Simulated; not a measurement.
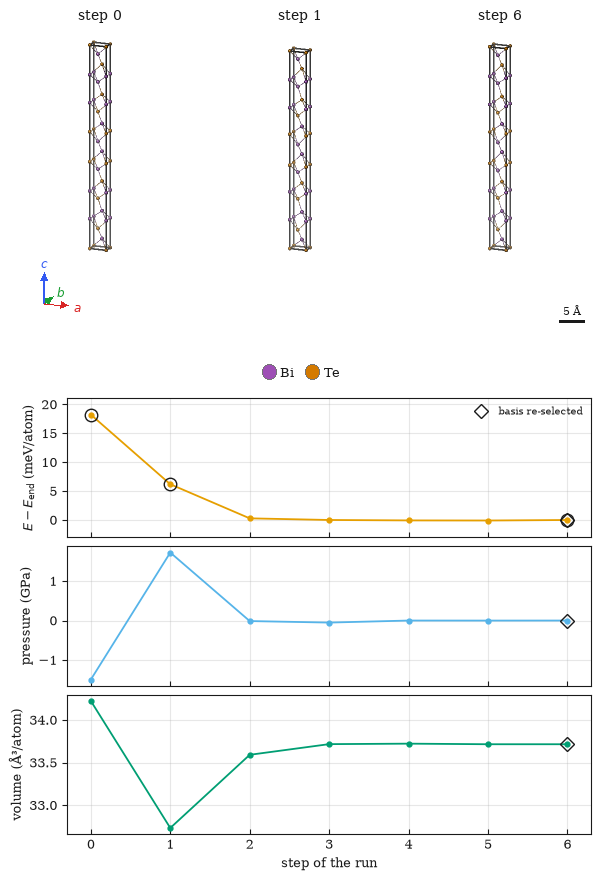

Frames of a relaxation of a crystal of Bi$_{4}$Te$_{3}$ (set up in R-3m), marked on the history of the run. A ball-and-stick model of the conventional cell (3 times the calculation's cell), seen slightly off an axis. Lengths and directions refer to the drawn axes.

Computed with DFT PBEsol, scalar-relativistic, plane waves, PAW. (plane-wave cutoff 420 eV; k-point mesh 12 × 12 × 12; occupations gaussian; smearing width 0.01 eV; no spin polarisation; cell and atoms relaxed; force threshold 0.005 eV/Å; at most 80 steps)

Describe the path.

Answer. Over 5 accepted moves (6 points after the start) the energy falls by 18.2 meV per atom. The largest force component goes from 0.41 to 0.0026 eV/Å. Pressure: −1.49 GPa at the start and 0.00 GPa at the end. At 1 point the geometry stayed and the basis and grid were re-selected for the new cell (energy shift of 0.1 meV per atom at most each time). The largest moves relative to the cell, 0.17 Å, are those of Te atoms. By element the largest moves are Te 0.17 Å, Bi 0.12 Å. Cell: a = b 4.451 → 4.438 Å (−0.3 %), c 41.888 → 41.507 Å (−0.9 %). Volume −1.5 %. Among the contacts that change: Bi–Te 3.404 → 3.516 Å, Bi–Te 3.328 → 3.234 Å, Bi–Bi 3.099 → 3.054 Å, Bi–Te 3.119 → 3.078 Å. Bond angles that change, for instance: Te–Bi–Te 81.7° → 78.3°, Bi–Te–Bi 81.7° → 78.3°, Bi–Bi–Te 173.0° → 169.8°. The space group stays R-3m (No. 166). Cost: 4.2 min on 4 threads of Intel(R) Xeon(R) Platinum 8375C CPU @ 2.90GHz (Ice Lake), on a shared host, peak memory 2.2 GiB. Energy changes below include the shifts from bases selected anew. From step 0 to 1: Te atoms move most (0.19 Å), volume −4.4 %, energy −12.0 meV per atom. From step 1 to 6: Bi atoms move most (0.03 Å), volume +3.0 %, energy −6.2 meV per atom.

```csv
step,"E − E(0), meV/atom","largest force component, eV/Å","pressure, GPa","volume, Å³/atom",note
0,0.00,0.4110,-1.49,34.223,
1,-12.03,0.1959,1.72,32.733,
2,-17.93,0.0608,-0.01,33.592,
3,-18.22,0.0486,-0.05,33.717,
4,-18.29,0.0281,0.00,33.722,
5,-18.31,0.0026,0.00,33.715,
6,-18.22,0.0026,0.00,33.715,"same geometry, new basis"
```
